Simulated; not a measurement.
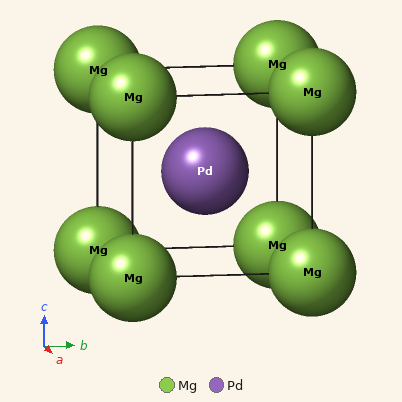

The image is a spheres-only drawing of a crystal, viewed slightly off an axis. One conventional unit cell is framed, with atoms on its boundary repeated.

Q: What composition does the cell have?

A: MgPd. The cell holds 1 Mg, 1 Pd, counting shared atoms by their share.

Q: What kind of lattice is this?

A: Primitive cubic.

Q: Space group?

A: Pm-3m (No. 221), with Mg on 1a and Pd on 1b.

Q: What is the name of this structure type?

A: Caesium chloride (CsCl, B2) type.

The structure was taken from a structure as deposited in the Crystallography Open Database. The cell was then strained or its atoms displaced on purpose. It was run through an electronic-structure code as a DFT input.

At this level of theory the cell isn't at rest (stretched, at -5 GPa), so its distances can differ from those at equilibrium, the more so the softer the solid.

The run behind this (2 atoms in its input) needed 3.6 s of wall time on one thread of Arm Neoverse V2, with a peak memory of 0.36 GiB. The host was shared, so the time is rough. The program was a development build.
